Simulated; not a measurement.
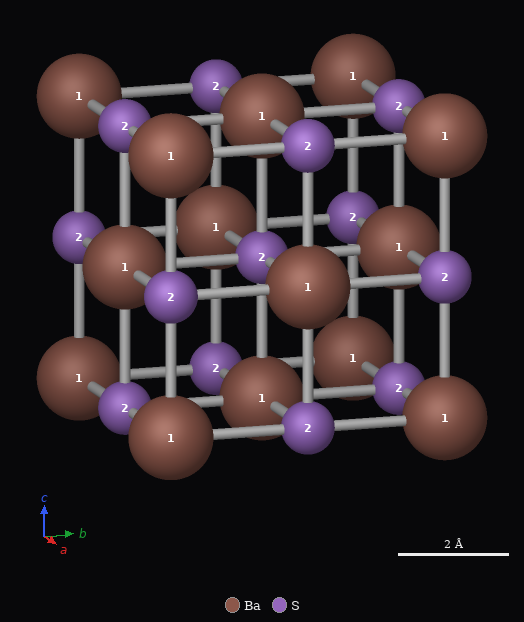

**Figure 1.** The starting structure (ball-and-stick view of the cell 4 times as large as that of the calculation, set on its symmetry axes, seen slightly off an axis; atoms are numbered from 1 in the order of the input).

**BaS: geometry relaxation**

- system: BaS (Fm-3m, 2 atoms in the cell)
- method: DFT, LDA, PAW with the program's default frozen-core files, scalar-relativistic, no spin polarisation

The structure derives from a Materials Project entry. Its volume is 0.55 times that of the source entry. It belongs to a series of runs on one base structure; here: atoms relaxed at 0.55 of the volume. Figures and captions count atoms from 1; the log counts them from 0 in places.

**The program's output**
```
Warning: output.stress: scf.convergence.dr2_threshold = 1e-7 eV (the SCF's general default) is looser than the 2e-10 eV advised for a printed stress (1e-10 eV for each atom of the cell: 2). What an SCF threshold leaves in a stress goes as its square root, and in the free energy as the threshold itself, and one threshold admits the most on a small cell: of the crystals measured, under no hybrid functional and no lock of the moments, on runs that ended without the residual-converged pass, on stresses that held no estimate of that error, the worst erred by over 100 MPa in a component at 1e-7 eV an atom and by under 5 at 1e-10. Every solve of this run answers to scf.convergence.dr2_threshold, and the tensor of one is reported: a single SCF on the reported geometry and on this run's grids (its basis.xc_grid and basis.ecutrho_ratio typed), with scf.convergence.dr2_threshold at 2e-10 eV or tighter, prints it and tightens no other solve. Else set scf.convergence.dr2_threshold to 2e-10 eV or tighter. The threshold is an SCF's pass mark: one that does not reach it within its budget of iterations ends unconverged, or closes short of it on a stop that the run arms, and scf.convergence.dr2_threshold's page says what that costs each kind of run
Engine: dft, x86_64-unknown-linux-gnu
Pseudopotentials: kind: paw
Pseudopotential: Ba, paw, valence charge 10, recommended cutoff 420 eV (normal), Ba.paw
Pseudopotential: S, paw, valence charge 6, recommended cutoff 420 eV (normal), S.paw
Functional definition: SPW92
  exchange = slater_x
  correlation = pw_c
Crystal: 2 atoms, lattice volume = 36.919 Å³
Basis set: ecut = 420 eV, 725 PW (Γ)
Bands: 12, of which v1, the nominal top of the filled ones, is band 8 counted from 1 (7 counted from 0)
Symmetry: 48 space group operations
Space group: Fm-3m (ITA 225), of the structure as read, at distance tolerance 3.3e-5 Å
k-points: 29 of 512
Non-local potential: Ba, projectors of the file, l = 0: 3, l = 1: 2, l = 2: 2, l = 3: 2
Non-local potential: S, projectors of the file, l = 0: 2, l = 1: 2, l = 2: 2
PAW form: soft (Blöchl's): semilocal exchange-correlation on the pseudo side does not see the compensation charge
PAW frozen core: Ba, regenerated for the run's functional, and the local potential with it (the file was generated under x = pbe(κ = 0.804, μ = 0.2195149727645171), c = pbe(β = 0.06672455060314922))
PAW frozen core: S, regenerated for the run's functional, and the local potential with it (the file was generated under x = pbe(κ = 0.804, μ = 0.2195149727645171), c = pbe(β = 0.06672455060314922))
PAW one-centre angular grid: Ba, 194 points (default); XC on 64 Gauss nodes
PAW one-centre angular grid: S, 110 points (default); XC on 64 Gauss nodes
Initial density: superposition of atomic densities (neutral atoms: chi_scale 0, normalization atom), corrected by the library's trained network
Initial wavefunctions: pseudopotential atomic-orbital guess
Functional: x = slater, c = lda
SCF iter   1: F=—  HF=-6649.660964 eV  |F-HF|=—  |Δ(HF+E_count)|=         —  Δρ=9.57e-3  dr2=5.38e-2  ethr=1.77e-3  ⟨swp⟩=7.4  Hψ=2735  notcnv=0
preconditioner: auto → none  [insulator: Δε(μ)=0.115 eV  Ē_g=12.752 eV  σ=0.030 eV  W_gap=0.58  n_scr=8 (ndim 8)  ℏωp=22.9 eV  f_vac=0.000  D(μ)=1.10/eV (n_scr^D=8)  ε∞_Penn≈4.2]
SCF iter   2: F=—  HF=-6649.643878 eV  |F-HF|=—  |Δ(HF+E_count)|=   1.71e-2  Δρ=4.00e-3  dr2=5.27e-3  ethr=3.36e-4  ⟨swp⟩=3.5  Hψ=931  notcnv=0
SCF iter   3: F=—  HF=-6649.642168 eV  |F-HF|=—  |Δ(HF+E_count)|=   1.71e-3  Δρ=1.63e-3  dr2=5.17e-4  ethr=3.29e-5  ⟨swp⟩=2.1  Hψ=596  notcnv=0
SCF iter   4: F=—  HF=-6649.642006 eV  |F-HF|=—  |Δ(HF+E_count)|=   1.62e-4  Δρ=3.08e-4  dr2=1.67e-5  ethr=3.23e-6  ⟨swp⟩=1.3  Hψ=358  notcnv=0
SCF iter   5: F=—  HF=-6649.641999 eV  |F-HF|=—  |Δ(HF+E_count)|=   6.57e-6  Δρ=2.96e-5  dr2=9.34e-8  ethr=1.04e-7  ⟨swp⟩=2.3  Hψ=592  notcnv=0
SCF iter   6: F=-6649.641999 eV  HF=-6649.641999 eV  |F-HF|=6.52e-9  |Δ(HF+E_count)|=   1.68e-8  Δρ=7.54e-6  dr2=1.39e-8  ethr=5.84e-10  ⟨swp⟩=3.0  Hψ=1292  notcnv=0
SCF 1 converged in 6 iterations: F = -6649.641999 eV  dr2 = 1.39e-8
  greatest PAW one-centre occupation: 0.959 electrons in one spin orbital (limit 2), on the Ba atom at site 0 (counted from 0), in its partial waves of l = 0
relax step   1: F+E_penalty+E_count = -6649.64199894 eV  Δ(F+E_penalty+E_count) = +0.000e0 eV  max|allowed force component| = 7.757e-30 eV/Å  Δτ_max = 0.0000 Å  (6 SCF iters, accepted)
SCF converged after 6 iterations
Free energy (F): -6649.641999 eV
Harris-Foulkes:  -6649.641999 eV  (|F-HF|=6.52e-9)
Internal energy: -6649.638914 eV  (E = F + TS)
E sigma→0 (E₀):  -6649.640456 eV
Entropy (-TS):   -0.003085 eV (-1.542 meV/atom)
Fermi energy:    14.237847 eV
--- Per-component energies (eV) ---
  E_band       = 66.317556
  E_kinetic    = 302.194066
  E_local      = -185.944627  (includes V_loc(G=0)·N_el)
  E_nonlocal   = 93.626495
  E_hartree    = 69.751165
  E_xc         = -273.864009
  E_vxc        = -237.349782  (∫ρ·V_xc dr)
  E_paw        = -5628.374496  (= ΣΔE_a)
  E_vpaw       = -45.710992  (= ΣTr[D̂ρ^β])
  E_aug_tail   = -0.000000  (compensation charges beyond the density's cutoff)
  E_ewald      = -1027.463221
  E_core_change = 0.435713  (= ΣΔE_core)
  E_smearing   = -0.003085  (= −TS)
  E_closure    = -0.000000  (closes the sum)
  Σ components = -6649.641999   (vs F -6649.641999, Δ=0.00e0)
--- Forces (eV/Å), atoms counted from 1 ---
  atom   1  Ba    -0.00000000     0.00000000     0.00000000
  atom   2  S      0.00000000    -0.00000000    -0.00000000
  max |Σ_I F_I| component: 9.73e-30 eV/Å
--- Stress (GPa, compression-positive) ---
       72.045803       0.000000       0.000000
       -0.000000      72.045803       0.000000
        0.000000       0.000000      72.045803
  P = ⅓ Tr σ = 72.0458 GPa (720.458 kbar)
--- Relaxed structure (1 steps of the walk, 1 accepted, 0 SCFs on fresh bases) ---
  F+E_penalty+E_count = -6649.64199894 eV   max|allowed force component| = 7.757e-30 eV/Å
  atoms:
    - { symbol: Ba, position: [0.0, 0.0, 0.0] }
    - { symbol: S, position: [0.49999999999999994, 0.49999999999999994, 0.49999999999999994] }
```

The run was set up as follows.

**Input file**
```yaml
crystal:
  lattice:
    - [0.0, 2.6428646459, 2.6428646459]
    - [2.6428646459, 0.0, 2.6428646459]
    - [2.6428646459, 2.6428646459, 0.0]
  atoms:
    - { symbol: Ba, position: [0.0, 0.0, 0.0] }
    - { symbol: S, position: [0.5, 0.5, 0.5] }
kpoints:
  mp_grid: { grid: [8, 8, 8] }
scf:
  occupations: { method: fermi_dirac, width: 0.03 }
hamiltonian:
  xc: lda
  pseudopotentials: { kind: paw }
output:
  forces: true
  stress: true
relax:
  f_tol: 0.01
  max_steps: 30
```

Launch command:
```bash
dft run input.yaml --threads 1 --pin off --max-ram 2048MiB --backend cpu --events-out ev --progress --plain --runs-dir out
```

**Summary**

```json
{"quantity": "outcome", "value": "converged"}
{"quantity": "space group (tolerance 0.01 Å)", "value": "Fm-3m (225)"}
{"quantity": "electrons treated", "value": "16"}
{"quantity": "free energy", "value": "−6649.6420 eV"}
{"quantity": "Fermi energy", "value": "14.238 eV"}
{"quantity": "pressure", "value": "72.05 GPa"}
{"quantity": "final volume", "value": "36.92 Å³"}
{"quantity": "largest force (length of the vector)", "value": "under 0.001 eV/Å"}
{"quantity": "hardware", "value": "1 thread of Intel Xeon (Granite Rapids), 64 GiB of memory available, shared host"}
{"quantity": "wall time", "value": "0.66 s"}
{"quantity": "peak memory", "value": "0.33 GiB"}
```

**Notes**

The input already met the tolerances, so nothing moved. The program warns: the SCF threshold is looser than advised for the printed stress. The cell is under a pressure of 72 GPa at this level, so it is not at its volume of zero pressure.

**Remarks**

The program warns: the SCF threshold is looser than advised for the printed stress. The cell is under a pressure of 72 GPa at this level, so it is not at its volume of zero pressure.
